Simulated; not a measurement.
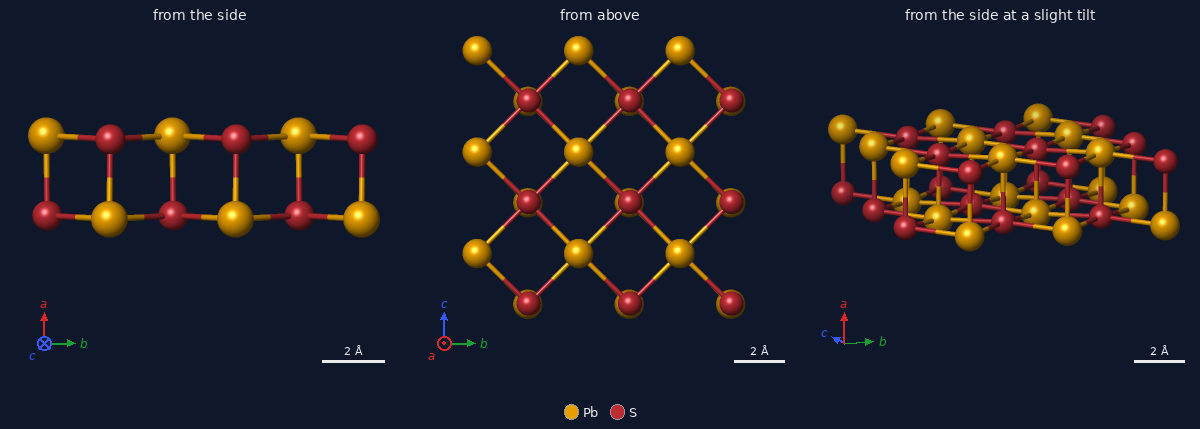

A ball-and-stick picture of a periodic sheet, seen from the side, from above and from the side at a slight tilt. The surface normal points up in side views; the vacuum is left out. 3×3 cells are drawn in the plane, with atoms at the edges repeated.

The cell holds 2 Pb, 2 S.

Q: Give the termination of both faces.

A: The top face ends in Pb and S, the bottom face in Pb and S. The two faces are alike.

Q: Give the thickness from the bottom atom to the top atom.

A: About 2.7 Å from the lowest to the highest atom.

Q: What layers make up the slab, from top to bottom?

A: Two planes: PbS / PbS.

Q: Describe the coordination and connectivity.

A: The neighbours of Pb are five S in a distorted square pyramidal arrangement at about 2.6 to 3.0 Å. About every S there are five Pb in a distorted square pyramidal arrangement at about 2.6 to 3.0 Å. The contacts within bonding distance build PbS layers parallel to the surface.

The structure comes from a structure listed in the Materials Project. The cell was then strained or its atoms displaced on purpose. A calculation with the program used it as input.

At this level of theory the run's own cell isn't at rest (forces up to 0.6 eV/Å), so its distances can differ from those at equilibrium, the more so the softer the solid.

Time and hardware: the PBE+D3(BJ) single point behind this (4 atoms in its input) took 8.5 s of wall time on one thread (processor not recorded). Command: `dft run input.yaml --threads 1 --pin off --max-ram 1228MiB --backend cpu --events-out ev --progress --plain --runs-dir out`. The program was a development build.
